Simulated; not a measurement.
```yaml
crystal:
  lattice:
    - [5.00889, 0.00000, 0.00000]
    - [0.00000, 5.00889, 0.00000]
    - [0.00000, 0.00000, 17.44232]
  atoms:
    - { symbol: Bi, position: [0.50000, 0.50000, 0.13935] }
    - { symbol: Bi, position: [0.00000, 0.00000, 0.63935] }
    - { symbol: Bi, position: [0.00000, 0.00000, 0.36065] }
    - { symbol: Bi, position: [0.50000, 0.50000, 0.86065] }
    - { symbol: Eu, position: [0.50000, 0.00000, 0.00000] }
    - { symbol: Eu, position: [0.00000, 0.50000, 0.50000] }
    - { symbol: Eu, position: [0.00000, 0.50000, 0.00000] }
    - { symbol: Eu, position: [0.50000, 0.00000, 0.50000] }
    - { symbol: Eu, position: [0.50000, 0.50000, 0.33403] }
    - { symbol: Eu, position: [0.00000, 0.00000, 0.83403] }
    - { symbol: Eu, position: [0.00000, 0.00000, 0.16597] }
    - { symbol: Eu, position: [0.50000, 0.50000, 0.66597] }
    - { symbol: O, position: [0.00000, 0.00000, 0.00000] }
    - { symbol: O, position: [0.50000, 0.50000, 0.50000] }
```

Space group I4/mmm; a cell that goes back to a database of computed crystals (as listed there, or changed since), not necessarily the ambient phase; Hubbard U of 6 eV on Eu f only; spin-polarised.

Computed with DFT PBE+U, scalar-relativistic, plane waves, PAW.

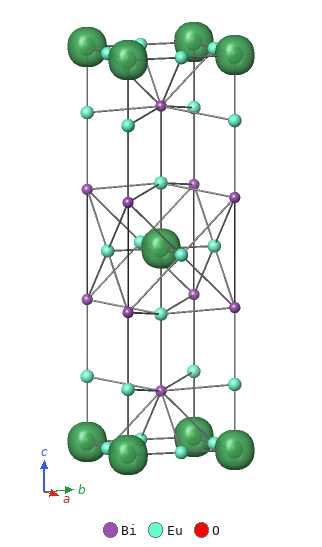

Eu$_{4}$Bi$_{2}$O. Isosurface of the electron localisation function at 0.7 (green), seen slightly off an axis. Only the valence region is drawn (cores and ρ < 0.01 e/Å³ removed). Sticks mark near contacts.

In a PAW calculation such maps are meaningful between the atoms, not at the nuclei.

Question: Describe the localisation domains.

Answer: At this value the surface marks out two regions wrapped around O (the valence shell of each), counted in one cell of 14 atoms. Regions shared between cells count once. Along the contacts the grid gives the following. Eu–O (2.50 Å): the ELF is about 0.10 at the midpoint (no shared electron pair shows on this line). Eu–Bi (3.40 Å): the ELF peaks at about 0.60 in the valence shell of Bi, 1.4 Å from its nucleus, and drops to about 0.10 between the two atoms (no localised pair shows between them).

Time and hardware: the PBE+U cell relaxation behind this (7 atoms in its input) took 8.2 min of wall time on 8 threads of Intel Xeon Platinum 8488C (Sapphire Rapids), with a peak memory of 3.6 GiB. Command: `dft run input.yaml --threads 8 --pin off --max-ram 14336MiB --backend cpu --events-out ev --progress --plain --runs-dir out`. The host was shared, so the time is rough. The program was a development build.
